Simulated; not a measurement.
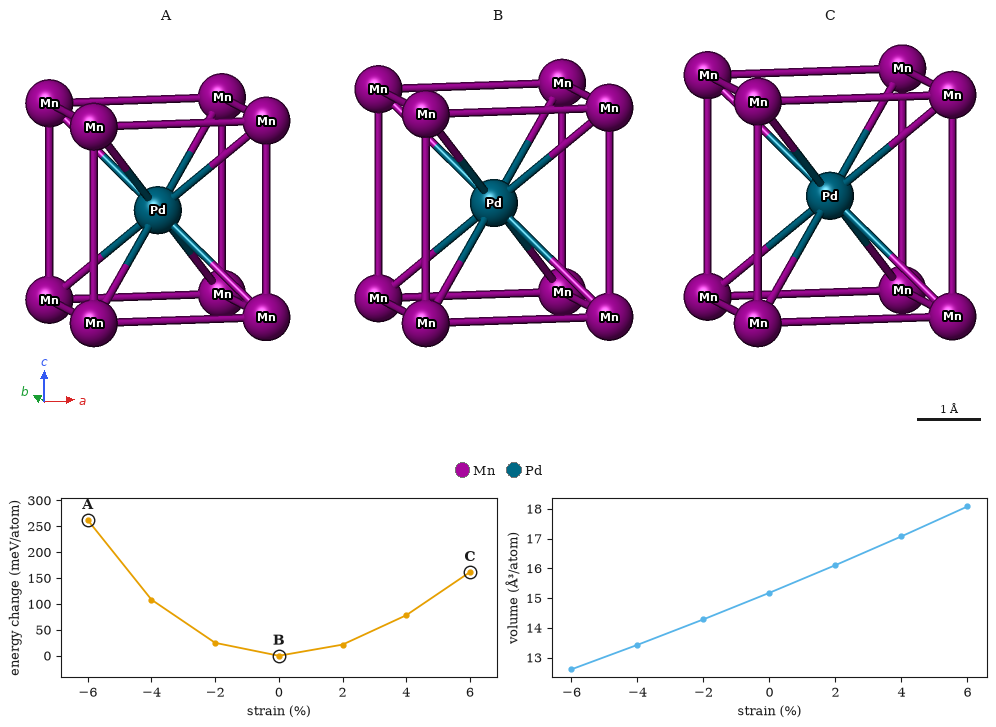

Members of a series of calculations on a crystal of MnPd (set up in P4/mmm), marked on the first curve. A ball-and-stick model of the cell of the calculation, seen slightly off an axis.

Level of theory: DFT PBE, scalar-relativistic, plane waves, PAW. Set-up: plane-wave cutoff 420 eV; k-point mesh 14 × 14 × 12; occupations gaussian; smearing width 0.1 eV; collinear spin.

> Describe the series.

Equal strain along all axes, cell held, atoms relaxed. A (strain −6.0 %): energy change 262 meV/atom, volume 12.61 Å³ per atom. B (strain 0.0 %): energy change 0.0 meV/atom, volume 15.18 Å³ per atom. C (strain 6.0 %): energy change 162 meV/atom, volume 18.08 Å³ per atom. The rest compares A with C. Cell: a = b 2.829 → 3.191 Å (+12.8 %), c 3.149 → 3.551 Å (+12.8 %). Volume +43.4 %. Some distances before and after: Mn–Mn 3.149 → 3.551 Å, Pd–Pd 3.149 → 3.551 Å, Mn–Mn 2.829 → 3.191 Å.

Timing: 7 of the runs behind this (PBE single point; inputs of 2 atoms) needed 14 to 18 s of wall time each (median 17 s), on one thread (processor not recorded). The program was a development build.
